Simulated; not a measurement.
# Run report: Ti, single-point calculation

Ti (Im-3m, 1 atom in the cell), computed with DFT LDA, scalar-relativistic, plane waves, PAW, no spin polarisation.

The structure derives from an entry of the Crystallography Open Database.

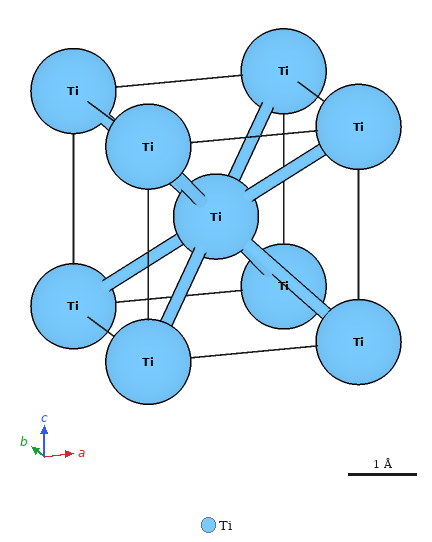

Figure 1. The structure (ball-and-stick view of the cell 2 times as large as that of the calculation, set on its symmetry axes, seen at an oblique angle). Near neighbours in the crystal (not all of them lie inside the picture): Ti has 8 Ti at 2.84 Å.

Input file:
```yaml
crystal:
  lattice:
    - [-1.641, 1.641, 1.641]
    - [1.641, -1.641, 1.641]
    - [1.641, 1.641, -1.641]
  atoms:
    - { symbol: Ti, position: [0.0, 0.0, 0.0] }
basis:
  ecutwfc: 420
kpoints:
  mp_grid: { grid: [20, 20, 20] }
hamiltonian:
  xc: lda
scf:
  occupations: { method: gaussian, width: 0.15 }
output:
  forces: true
  stress: true
  eigenvalues: true
  write_density: true
  write_potential: true
  elf: true
  volumetric_format: npy
```

Run as:
```bash
dft run input.yaml --threads 1 --pin off --max-ram 2560MiB --backend cpu --events-out ev --progress --plain --runs-dir out
```

What the program printed:
```
Engine: dft, x86_64-unknown-linux-gnu
Pseudopotentials: kind: paw
Pseudopotential: Ti, paw, valence charge 12, recommended cutoff 420 eV (normal), Ti.paw
Functional definition: SPW92
  exchange = slater_x
  correlation = pw_c
Crystal: 1 atoms, lattice volume = 17.676 Å³
Basis set: ecut = 420 eV, 369 PW (Γ)
Bands: 10, of which v1, the nominal top of the filled ones, is band 6 counted from 1 (5 counted from 0)
Symmetry: 48 space group operations
Space group: Im-3m (ITA 229), of the structure as read, at distance tolerance 2.6e-5 Å
k-points: 256 of 8000
Non-local potential: Ti, projectors of the file, l = 0: 3, l = 1: 2, l = 2: 3, l = 3: 1
PAW form: soft (Blöchl's): semilocal exchange-correlation on the pseudo side does not see the compensation charge
PAW frozen core: Ti, regenerated for the run's functional, and the local potential with it (the file was generated under x = pbe(κ = 0.804, μ = 0.2195149727645171), c = pbe(β = 0.06672455060314922))
PAW one-centre angular grid: Ti, 590 points (default); XC on 64 Gauss nodes
Initial density: superposition of atomic densities (neutral atoms: chi_scale 0, normalization atom), corrected by the library's trained network
Initial wavefunctions: pseudopotential atomic-orbital guess
Functional: x = slater, c = lda
SCF iter   1: F=—  HF=-2450.157983 eV  |F-HF|=—  |Δ(HF+E_count)|=         —  Δρ=5.55e-3  dr2=3.30e-3  ethr=1.77e-3  ⟨swp⟩=4.6  Hψ=13709  notcnv=0
preconditioner: auto → none  [metal: Δε(μ)=0.007 eV  Ē_g=4.019 eV  σ=0.150 eV  W_gap=0.03  n_scr=0 (ndim 8)  ℏωp=17.7 eV  f_vac=0.000  D(μ)=2.39/eV (n_scr^D=42)]
SCF iter   2: F=—  HF=-2450.157429 eV  |F-HF|=—  |Δ(HF+E_count)|=   5.54e-4  Δρ=2.78e-3  dr2=6.41e-4  ethr=2.75e-5  ⟨swp⟩=1.0  Hψ=4608  notcnv=0
SCF iter   3: F=—  HF=-2450.157451 eV  |F-HF|=—  |Δ(HF+E_count)|=   2.17e-5  Δρ=9.77e-4  dr2=1.75e-4  ethr=5.34e-6  ⟨swp⟩=2.3  Hψ=3918  notcnv=0
SCF iter   4: F=—  HF=-2450.157393 eV  |F-HF|=—  |Δ(HF+E_count)|=   5.82e-5  Δρ=1.03e-4  dr2=5.28e-7  ethr=1.46e-6  ⟨swp⟩=2.8  Hψ=4218  notcnv=0
SCF iter   5: F=—  HF=-2450.157391 eV  |F-HF|=—  |Δ(HF+E_count)|=   2.08e-6  Δρ=1.40e-5  dr2=3.95e-8  ethr=4.40e-9  ⟨swp⟩=2.1  Hψ=4087  notcnv=0
SCF iter   6: F=-2450.157391 eV  HF=-2450.157391 eV  |F-HF|=3.64e-12  |Δ(HF+E_count)|=   1.21e-8  Δρ=2.84e-7  dr2=4.21e-12  ethr=3.29e-10  ⟨swp⟩=4.6  Hψ=11744  notcnv=0
SCF 1 converged in 6 iterations: F = -2450.157391 eV  dr2 = 4.21e-12
  greatest PAW one-centre occupation: 0.999 electrons in one spin orbital (limit 2), on the Ti atom at site 0 (counted from 0), in its partial waves of l = 0
```

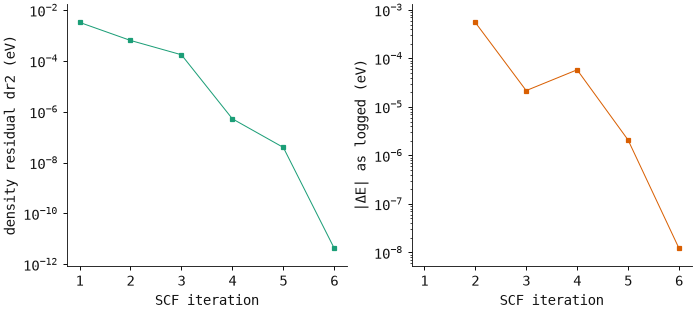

Figure 2. Convergence of the self-consistent field: density residual dr2 and size of the energy change against the SCF iteration. The residual falls at every step.

```
SCF converged after 6 iterations
Free energy (F): -2450.157391 eV
Harris-Foulkes:  -2450.157391 eV  (|F-HF|=3.64e-12)
Internal energy: -2450.130492 eV  (E = F + TS)
E sigma→0 (E₀):  -2450.143942 eV
Entropy (-TS):   -0.026898 eV (-26.898 meV/atom)
Fermi energy:    12.542871 eV
--- Per-component energies (eV) ---
  E_band       = -161.062250
  E_kinetic    = 271.892531
  E_local      = -827.162834  (includes V_loc(G=0)·N_el)
  E_nonlocal   = 12.387425
  E_hartree    = 337.348809
  E_xc         = -96.227507
  E_vxc        = -121.073575  (∫ρ·V_xc dr)
  E_paw        = -999.071462  (= ΣΔE_a)
  E_vpaw       = -171.803553  (= ΣTr[D̂ρ^β])
  E_aug_tail   = 0.000102  (compensation charges beyond the density's cutoff)
  E_ewald      = -1149.623506
  E_core_change = 0.325950  (= ΣΔE_core)
  E_smearing   = -0.026898  (= −TS)
  E_closure    = 0.000000  (closes the sum)
  Σ components = -2450.157391   (vs F -2450.157391, Δ=0.00e0)
--- Forces (eV/Å), atoms counted from 1 ---
  atom   1  Ti    -0.00000000    -0.00000000     0.00000000
  max |Σ_I F_I| component: 1.27e-31 eV/Å
--- Stress (GPa, compression-positive) ---
      -10.796200       0.000000       0.000000
        0.000000     -10.796200      -0.000000
       -0.000000      -0.000000     -10.796200
  P = ⅓ Tr σ = -10.7962 GPa (-107.962 kbar)
--- Band table (eV; the first three rows and the last of 256) ---
  k-point 0: bands = ["-43.4040", "-19.5852", "-19.5852", "-19.5852", "6.7122", "13.4820", "13.4820", "13.4820", "15.2226", "15.2226"]
  k-point 1: bands = ["-43.4008", "-19.6020", "-19.5904", "-19.5853", "6.7968", "13.4437", "13.4726", "13.5436", "15.1769", "15.2249"]
  k-point 2: bands = ["-43.3917", "-19.6505", "-19.6054", "-19.5856", "7.0460", "13.3344", "13.4330", "13.7254", "15.0658", "15.2328"]
  k-point 255: bands = ["-43.1840", "-20.0381", "-20.0381", "-20.0381", "10.4986", "10.4986", "16.3796", "16.3796", "16.3796", "20.7819"]
```

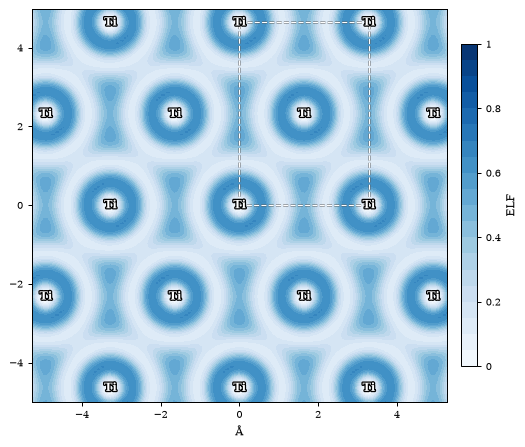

Figure 3. Electron localisation function on the (11̄0) plane of the conventional cell. Ti–Ti (2.84 Å): the ELF is about 0.20 at the midpoint; no shared electron pair. The ELF has a maximum of about 0.55 in the space between the atoms. The strong features right at Ti lie inside the PAW spheres (semicore, d or f shells) and say nothing about bonding. The fields are those of the smooth PAW valence density.

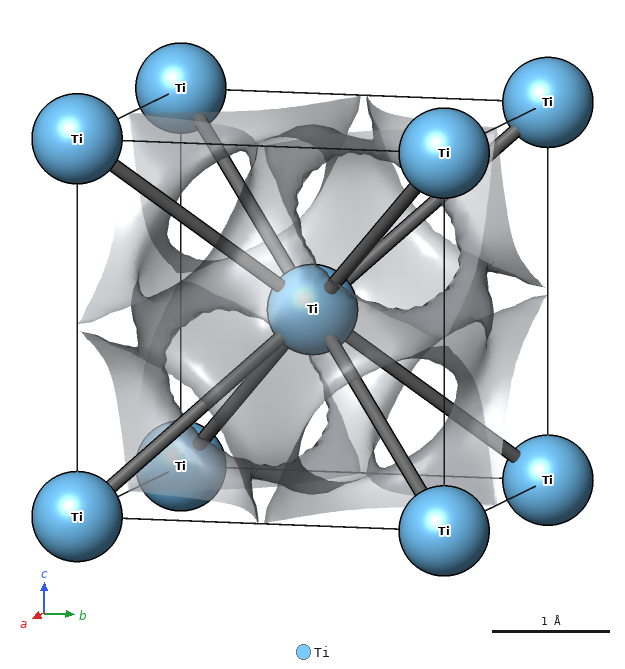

Figure 4. Isosurface of the ELF at 0.45 (grey), seen slightly off an axis. Core shells and regions of very low density are left out. Sticks mark near contacts. The outline is the cell set on symmetry axes. Along the contacts the grid gives the following. Ti–Ti (2.84 Å): the ELF is about 0.20 at the midpoint; no localised pair between them.

Results in brief:

```tsv
quantity	value
outcome	converged
space group (tolerance 0.01 Å)	Im-3m (229)
electrons treated	12
free energy	−2450.1574 eV
Fermi energy	12.543 eV
gap on the k-point mesh	none (metallic)
pressure	−10.80 GPa
largest force (length of the vector)	under 0.001 eV/Å
hardware	1 thread of Intel Xeon (Sapphire Rapids), 192 GiB of memory available, shared host
wall time	4 s
peak memory	0.37 GiB
```

The cell is under a tension of 10.8 GPa at this level, so it is not at its volume of zero pressure.
